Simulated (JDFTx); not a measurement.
**SnO2: 6 runs along one coordinate**

System: SnO2 (R-3m, 3 atoms in the cell).
Method: Kohn-Sham DFT of a periodic cell, PBEsol, PseudoDojo-SR-PBEsol-0.4.1-standard, no spin polarisation (JDFTx 1.7.0 (patched build)).

The 6 runs differ only in the geometry, by an even scaling of the cell at fixed fractional positions. The structure derives from a Materials Project entry.

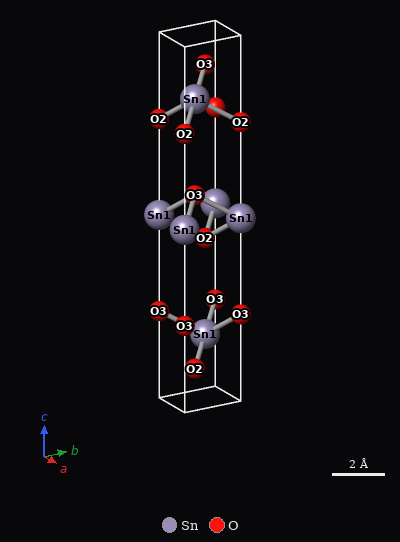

Figure 1. The structure of run 4 (ball-and-stick view of the cell 3 times as large as that of the calculation, set on its symmetry axes, seen slightly off an axis; atoms are numbered from 1 in the order of the input). An atom can appear more than once, as a periodic image.

## Input of run 4
```
lattice \
    3.0558630302    -3.0558630302     0.0000000000 \
    1.7643033431     1.7643033431    -3.5286066862 \
    9.0718052197     9.0718052197     9.0718052197
coords-type Lattice
ion Sn     0.5000000000     0.5000000000     0.5000000000 1
ion O      0.7628300000     0.7628300000     0.7628300000 1
ion O      0.2371700000     0.2371700000     0.2371700000 1

ion-species pseudo/Sn.upf
ion-species pseudo/O.upf
elec-cutoff 42 336
elec-ex-corr gga-PBEsol
kpoint-folding 10 10 10
elec-smearing Fermi 0.0018374661
elec-n-bands 19
electronic-SCF nIterations 100 energyDiffThreshold 1e-09
electronic-minimize nIterations 30 energyDiffThreshold 1e-7
forces-output-coords Cartesian

dump-name run.$VAR
dump End Ecomponents EigStats BandEigs Kpoints Forces Stress ElecDensity Dtot KEdensity
```

Command:
```bash
jdftx -c 1 -i SnO2.in -o SnO2.out
```

Lattice vectors (Å) and fractional positions of run 4:
```
   1.617093    0.933629    4.800593
  -1.617093    0.933629    4.800593
   0.000000   -1.867258    4.800593
Sn  0.500000  0.500000  0.500000
O   0.762830  0.762830  0.762830
O   0.237170  0.237170  0.237170
```

Run 3 differs from it as follows:
```diff
-    3.0558630302    -3.0558630302     0.0000000000 \
-    1.7643033431     1.7643033431    -3.5286066862 \
-    9.0718052197     9.0718052197     9.0718052197
+    3.0353532643    -3.0353532643     0.0000000000 \
+    1.7524620242     1.7524620242    -3.5049240487 \
+    9.0109187863     9.0109187863     9.0109187863
```

## Results, with one run withheld

```csv
run,volume per atom (Å³),"free energy per atom, from the lowest run given (meV)",pressure (GPa),gap on the mesh (eV)
1,13.626,6.78,5.56,2.24
2,13.916,0.00,1.93,2.10
3,14.206,?,?,?
4,14.496,4.35,−4.16,1.84
5,14.785,14.16,−6.71,1.71
6,15.075,28.32,−8.96,1.60
```

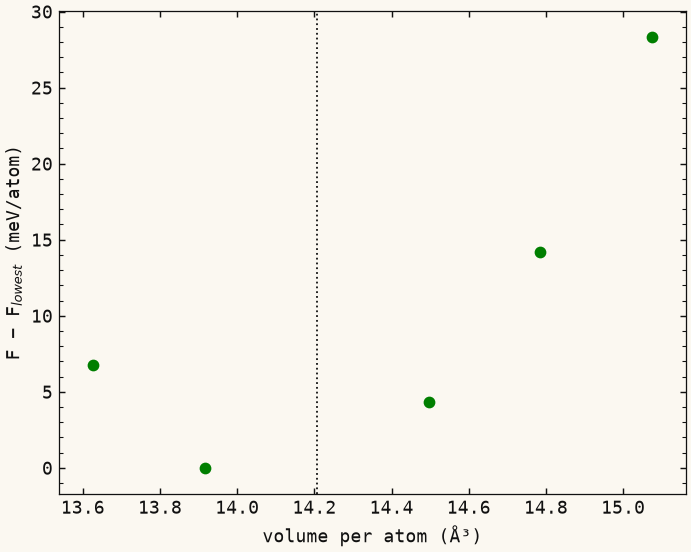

Figure 2. Free energy per atom of the runs given; the dotted line marks run 3.

What should run 3 give?

A cubic polynomial in V^(−2/3) (the Birch–Murnaghan form), fitted to the 5 runs given, misses them by at most 0.01 meV per atom. With x = V^(−2/3) − 0.16924 Å⁻², it reads F = 1.4501 − 2272.9 x + 5.1443e+05 x² + 1.1631e+06 x³ (meV per atom). At run 3 it gives −0.58 meV per atom, and the run itself gives −0.58. The slope of the fit gives a pressure −dF/dV of −1.26 GPa there, and the run prints −1.30 GPa. The fit has its minimum at 14.088 Å³ per atom, where V d²F/dV² gives 155 GPa. Cell shape and fractional positions are held, so this is the stiffness under even scaling; the relaxed bulk modulus wasn't computed and can be far lower in a crystal of layers, chains or molecules like this one. The gap on the mesh goes, without turning, from 2.24 eV in run 1 to 1.60 eV in run 6; run 3 has 1.96 eV. These are gaps of this functional on this mesh, which can miss the band edges; they aren't the measured gap.

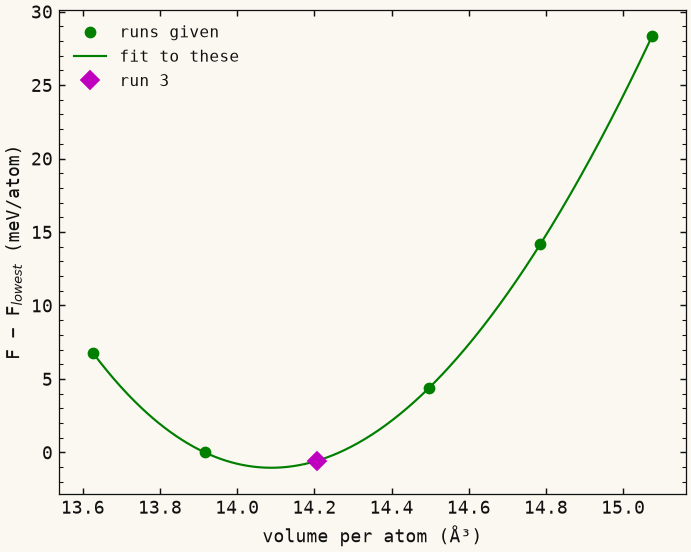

Figure 3. The fit and the withheld run.

## Some lines of the output (run 3)
```
[...]
unit cell volume = 287.593
     Etot =      -99.6886775814983395
        F =      -99.6886775815039101
	HOMO-LUMO gap: +0.072123
	Optical gap  : +0.076296 at state 0 ( [ +0.000000 +0.000000 +0.000000 ] spin 0 )
```

Run times: 6 timed runs behind this (PBEsol equation of state; inputs of 3 atoms) needed 11 to 14 min of wall time each (median 14 min), on one thread of Intel Xeon Platinum 8259CL (Skylake/Cascade Lake). The hosts were shared, so the times are rough.
